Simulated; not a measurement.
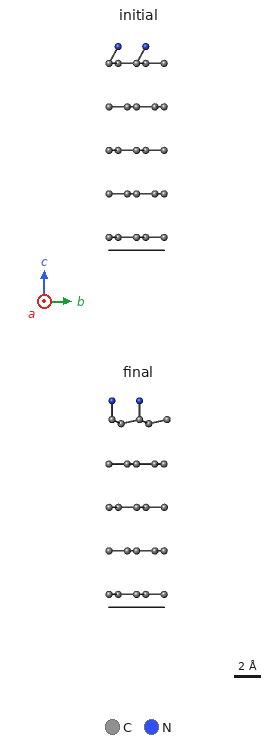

The structure of a slab of composition C10N (cut from the P6_3/mmc phase) before (top) and after (bottom) a constrained relaxation, at one scale.

Style: ball-and-stick. Shown: the 2 × 2 repeat of the cell, outlined in the plane, without the vacuum, along the a axis.

Case: N put at a bridge C-C site. The slab is the (0 0 1) face of C with N on it. 4 atoms are held fixed.

Computed with DFT PBE+D3(BJ), scalar-relativistic, plane waves, PAW.

Input
```yaml
crystal:
  lattice:
    - [2.4649634496, 0.0, 0.0]
    - [-1.2324817248, 2.1347209667, 0.0]
    - [0.0, 0.0, 32.4810787455]
  atoms:
    - { symbol: C, position: [0.0, 0.0, 0.2616908208] }
    - { symbol: C, position: [0.6666666667, 0.3333333333, 0.2616908159] }
    - { symbol: C, position: [0.0, 0.0, 0.3654518342] }
    - { symbol: C, position: [0.3333333333, 0.6666666667, 0.3654518293] }
    - { symbol: C, position: [0.0, 0.0, 0.4692128476] }
    - { symbol: C, position: [0.6666666667, 0.3333333333, 0.4692128427] }
    - { symbol: C, position: [0.0, 0.0, 0.572973861] }
    - { symbol: C, position: [0.3333333333, 0.6666666667, 0.5729738562] }
    - { symbol: C, position: [0.0, 0.0, 0.6767348744] }
    - { symbol: C, position: [0.6666666667, 0.3333333333, 0.6767348696] }
    - { symbol: "N", position: [0.1666666667, 0.3333333333, 0.7167581757] }
basis:
  ecutwfc: 420
kpoints:
  mp_grid: { grid: [12, 12, 1] }
hamiltonian:
  xc: pbe
  dispersion: d3bj
scf:
  occupations: { method: gaussian, width: 0.1 }
output:
  forces: true
  eigenvalues: true
relax:
  adjacent_minimum: "off"
  f_tol: 0.03
  max_steps: 70
  constraints: [{ sites: [0, 1, 2, 3] }]
efield:
  axis: 3
  dipole_correction: true
```

**Describe what moved and what it gained.**

Over 6 accepted moves (7 points after the start) the energy falls by 1.190 eV per cell of the calculation. Largest force component: 3.5 eV/Å at the start, 0.01 eV/Å at the end. The line search rejected the trial step at point 4 of the run, counted from 0. N11 moves most: 0.53 Å at 66° to the normal (+c side). By element the largest moves are N 0.53 Å, C 0.35 Å. The lattice vectors keep their values. Among the contacts that change: C10–N11 1.791 → 2.276 Å, C9–C10 1.423 → 1.459 Å, C9–N11 1.482 → 1.455 Å. Among the angles between lasting bonds that change: C10–C9–N11 76.1° → 102.7°, C10–C9–N11 118.7° → 102.7°, C10–C9–C10 120.0° → 115.3°. The run may lie on a higher electronic state than the lowest, so the end point isn't shown to be the ground-state structure. The run took about 3 core-minutes on a shared host.

Limits of the set-up: the cell has an odd number of electrons but was run without spin polarisation; the periodic images lie only 2.5 Å apart, so the values are limited by the cell's size.
